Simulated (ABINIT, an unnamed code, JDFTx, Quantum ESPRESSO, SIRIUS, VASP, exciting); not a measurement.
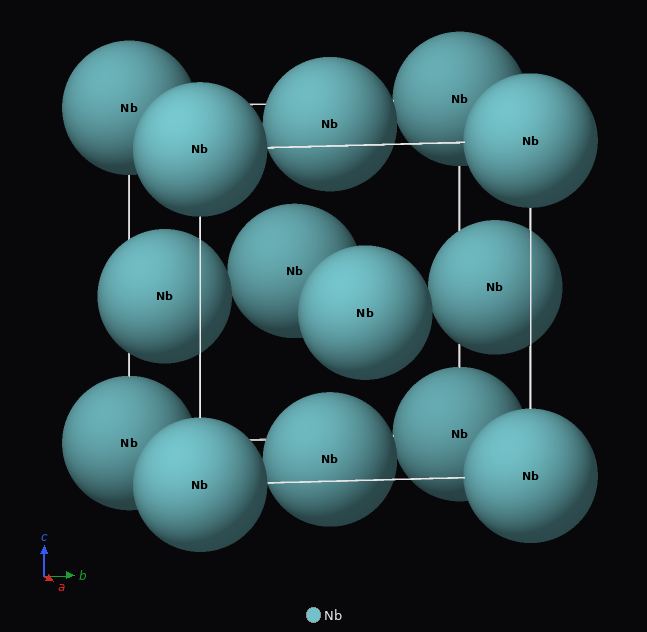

Nb, face-centred cubic (Cu type), space group Fm-3m (No. 225), a = 4.230 Å, b = 4.230 Å, c = 4.230 Å, α = 90.00°, β = 90.00°, γ = 90.00° (18.92 Å³/atom). View slightly off an axis, drawn as a spheres-only model. Thin lines show the conventional unit cell, with boundary atoms drawn in all their periodic places. The cell is a structure as deposited in the Crystallography Open Database. This isn't the form of Nb at room conditions, which is bcc.

The cell was scaled uniformly, at fixed shape and fractional positions, in eight programs or potential sets. Alike in all runs: functional PBE; k mesh 11 × 11 × 11 on the run's cell of 1 atom; occupations fermi-dirac, width 0.05 eV; no spin polarisation; no spin-orbit coupling.

Energies from JDFTx (PseudoDojo 0.5 standard):

| volume (Å³/atom) | E − E(lowest point) (meV/atom) |
| --- | --- |
| 17.786 | 25.74 |
| 18.165 | 8.33 |
| 18.543 | 0.04 |
| 18.922 | 0.00 |
| 19.300 | 7.42 |
| 19.679 | 21.58 |
| 20.057 | 41.81 |

**Fit a third-order Birch-Murnaghan equation of state to these points.**

V0 = 18.73 Å³/atom (a0 = 4.216 Å), B0 = 164 GPa and B0′ = 4.0. V0 lies 1.0 % below the volume of the cell as given.

The same fit in all programs:

| program | V0 (Å³/atom) | a0 (Å) | B0 (GPa) | B0′ |
| --- | --- | --- | --- | --- |
| JDFTx (PseudoDojo 0.5 standard) | 18.73 | 4.216 | 164 | 4.0 |
| unnamed-code LAPW (all-electron) | ? | ? | ? | ? |
| VASP (PBE potentials, release 64 Nb_sv) | 18.68 | 4.212 | 165 | 4.1 |
| unnamed code (unnamed-code PAW soft_1) | 18.71 | 4.214 | 164 | 4.0 |
| SIRIUS (PseudoDojo 0.4.1 standard) | 18.73 | 4.216 | 164 | 4.0 |
| exciting (all-electron) | 18.71 | 4.214 | 165 | 4.1 |
| Quantum ESPRESSO (SSSP 1.3 efficiency) | 18.72 | 4.215 | 165 | 4.1 |
| ABINIT (JTH PAW PBE v2.0) | 18.70 | 4.213 | 165 | 4.0 |

**Estimate the row of unnamed-code LAPW (all-electron).**

V0 = 18.71 Å³/atom, a0 = 4.214 Å, B0 = 164 GPa and B0′ = 4.0. The other rows span 18.68 to 18.73 Å³/atom and 164 to 165 GPa.

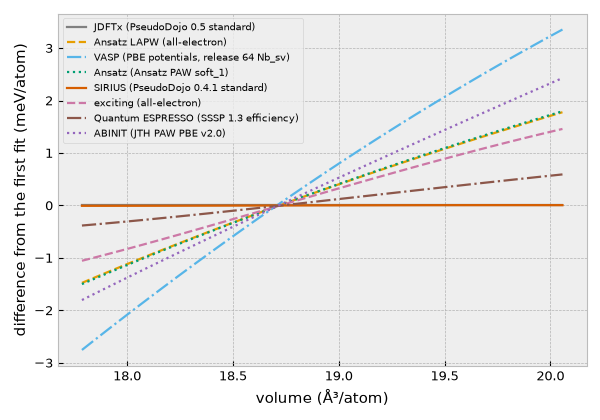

Each fitted curve, counted from its own minimum, less that of JDFTx (PseudoDojo 0.5 standard). With one functional throughout, the spread comes from potentials, basis sets and numerical settings; B0′ is uncertain by a few tenths over so narrow a range.

Wall-clock times, where recorded: PBE equation of state in the unnamed code (2 runs), 6.6 to 26 s each on one thread. They ran on various Arm Neoverse and Intel Xeon processors. The times give a sense of scale. The hosts were shared with other jobs. The unnamed code was a development build. The version of Quantum ESPRESSO was 7.5.
